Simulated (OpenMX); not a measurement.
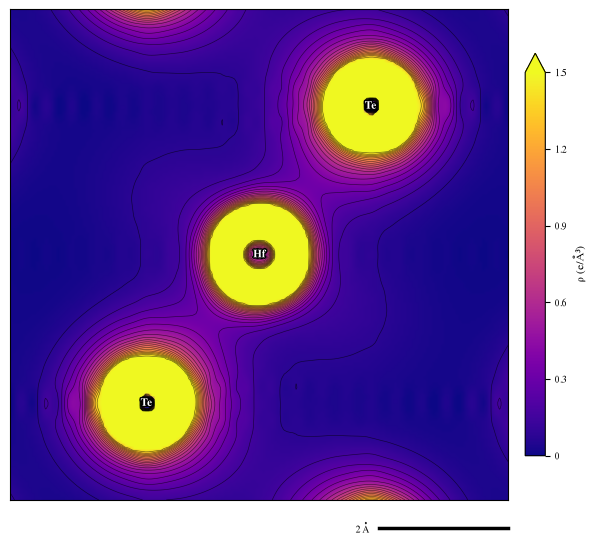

Figure 1: HfTe$_{2}$. Valence charge density (pseudo) on the (110) plane of the conventional cell.

Space group P-3m1; a structure from a database of computed crystals, not necessarily the ambient phase; not relaxed (largest force 0.3 eV/Å).

Method: Kohn-Sham DFT of a periodic cell, PBE, OpenMX 2013 PBE set (OpenMX).

In a pseudopotential calculation such maps are meaningful between the atoms, not at the nuclei.

```
CELL_PARAMETERS angstrom
3.99240 0.00000 0.00000
-1.99620 3.45752 0.00000
0.00000 0.00000 7.03236
ATOMIC_POSITIONS crystal
Hf 0.00000 0.00000 0.00000
Te 0.66667 0.33333 0.75270
Te 0.33333 0.66667 0.24730
```

Q: Read the bonding off the picture.

A: The section cuts through Hf and Te sites.
Hf–Te (2.89 Å): ρ is about 0.34 e/Å³ halfway.
The density dies away to nearly zero in the voids.

Time and hardware: the PBE single point behind this (3 atoms in its input) took 5.8 min (wall time) on one thread of Intel Xeon Platinum 8175M (Skylake/Cascade Lake). Command: `openmx HfTe2.dat -nt 1 > HfTe2.std`. The host was shared with other jobs.
